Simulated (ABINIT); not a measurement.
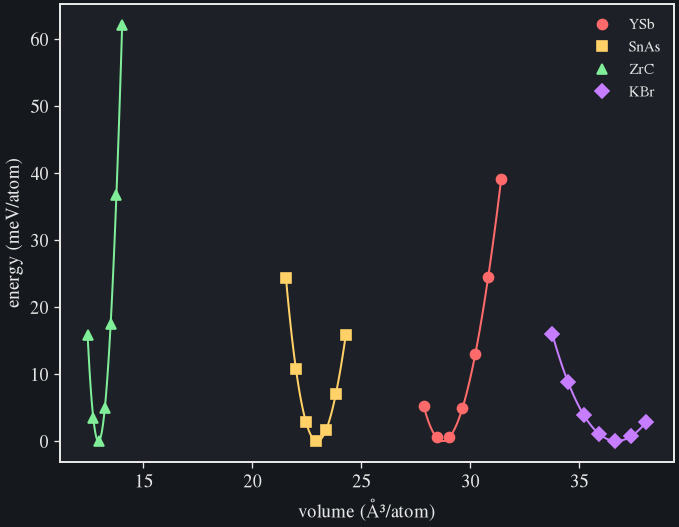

The picture above shows the energy against volume, with one curve for each compound, for KBr, SnAs, YSb and ZrC (all in space group Fm-3m (No. 225)).

Computed with ABINIT 10.8.3: plane-wave DFT, no spin polarisation; energies at scaled volumes of the given cell, shape and fractions fixed, counted from the fit's minimum, third-order Birch-Murnaghan fit. Level: PBE with D2.

- occupations: Fermi–Dirac
- smearing width: 0.05 eV
- potentials: JTH PAW PBE v2.0

Settings that differ: YSb: wave cutoff 408 eV, k mesh 8×8×8; SnAs: wave cutoff 408 eV, k mesh 8×8×8; ZrC: wave cutoff 544 eV, k mesh 10×10×10; KBr: wave cutoff 544 eV, k mesh 7×7×7.

Question: Order the curves by fitted equilibrium volume, smallest first.

Answer: ZrC 12.933, SnAs 22.977, YSb 28.749, KBr 36.723 Å³/atom.

Question: Order the curves by fitted bulk modulus, smallest first.

Answer: KBr 19.0, YSb 59.0, SnAs 76.0, ZrC 247.8 GPa.

Caveats: pressures at fixed basis lie under the slope of the energies; the cutoff is too low for a sound stress, which is left out (YSb, SnAs).

Time and hardware: 4 timed runs behind this (PBE+D2 equation of state; inputs of 2 atoms) took 91 s to 2 min of wall time each, on one thread of Arm Neoverse V1. Launch command: `abinit run.abi > log 2>&1`. The hosts were shared, so the times are rough.
